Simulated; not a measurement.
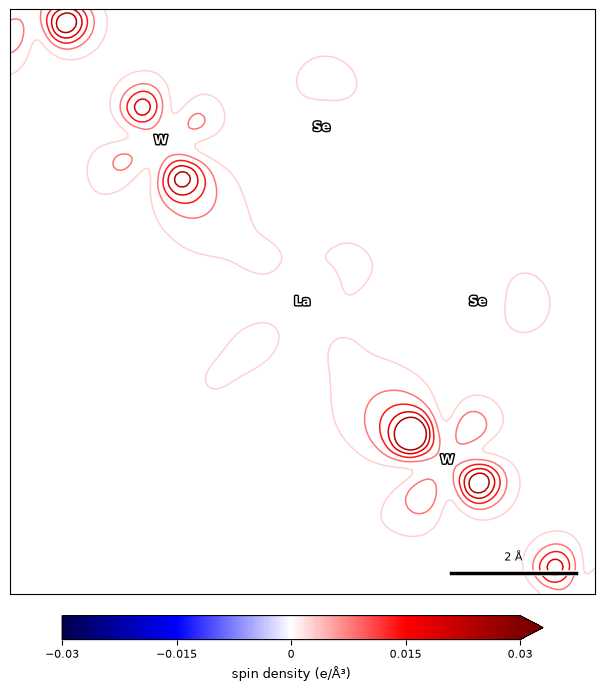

The picture shows: La on a tungsten site in WSe2 (54-site supercell, relaxed). Spin density (up less down): a map on a plane through the defect site (centre) and two of its neighbours; periodic copies of the defect may show near the edges.

Host space group P6_3/mmc; k mesh 3×3×1, Gaussian smearing of 0.05 eV; spin-polarised. The defect started at one place with small seeded moments; other sites and spin states weren't tried.

Level of theory: DFT PBE, scalar-relativistic, plane waves, PAW.

Core electrons are frozen (PAW), so the fields are smoothed inside the atomic spheres.

### How large is the moment, and where does it sit?

The supercell carries 0.6 μB, not a whole number, so levels are partly filled under the smearing.
The unpaired spin is localised: about 80 % of it stands above the even share that like atoms far from the site hold, and about 20 % lies on the seven atoms within 2.9 Å of the site, out of 54. The largest shares are on four W atoms 3.4 Å from the site (40 % together), the La atom at the site (10 %) and two W atoms 3.4 Å from the site (15 % together).
Shares are sums over atomic cells sized by the Bader volumes.
The cell has no gap at its Fermi level, so the moment rests on partly filled levels; PBE's spreading of carriers and the small cell can cause this, and an isolated defect may keep a whole moment.
Semilocal functionals tend to spread such a state over equivalent atoms; it may sit on fewer of them in truth.

Run times: 11 min (neutral defect) and 27 s (perfect supercell), on 8 threads of AMD EPYC 7R13 Processor (Zen 3), with other jobs on the host.
